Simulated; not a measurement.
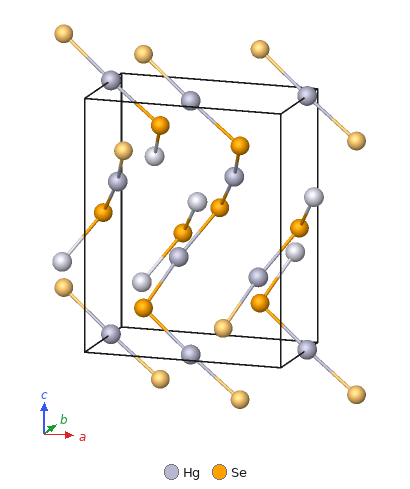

Ball-and-stick drawing of the structure, looking slightly off an axis. Thin lines show the conventional unit cell, with boundary atoms drawn in all their periodic places. Atoms just outside the outline that bond to atoms inside are added, in fainter colours.

HgSe, space group C2 (No. 5), a = 7.788 Å, b = 4.300 Å, c = 9.806 Å, α = 90.00°, β = 90.00°, γ = 90.00°. It goes back to a structure listed in the Materials Project. The cell was then strained or its atoms displaced on purpose. A calculation with the program used it as input.

This one geometry was computed with an electronic-structure code (DFT, plane waves, PAW) at three levels of theory: HSE06, PBE and r2SCAN.

Which level gives the highest pressure at this volume, and what does that say about its equilibrium volume?

Highest: PBE (2.1 GPa), which points to the largest equilibrium volume. Lowest, with the smallest volume: HSE06 (0.4 GPa) and r2SCAN (0.3 GPa). Levels within 0.5 GPa of each other can't be told apart.

How does the band gap change with the level of theory?

PBE: a gap of 0.98 eV, indirect; r2SCAN: a gap of 1.22 eV, indirect; HSE06: a gap of 1.68 eV, indirect.

Collect the results in a table.

| level | cutoff (eV) | k-mesh of the run's cell | gap (eV) | pressure (GPa) |
| --- | --- | --- | --- | --- |
| HSE06 | 420 | 6×6×2 | 1.68 | 0.4 |
| PBE | 420 | 12×12×4 | 0.98 | 2.1 |
| r2SCAN | 500 | 12×12×4 | 1.22 | 0.3 |

Gaps are taken on the k-mesh or band path of each run.

Wall time of the runs with 6 atoms in the input: PBE single point, 52 s; r2SCAN single point, 85 s; HSE06 single point, 3.4 min. They ran on 4 threads of Arm Neoverse V2. Launch command: `dft run input.yaml --threads 4 --pin off --max-ram 4608MiB --backend cpu --events-out ev --progress --plain --runs-dir out`. Each time covers all that its run computed. The hosts were shared with other jobs. The program was a development build.
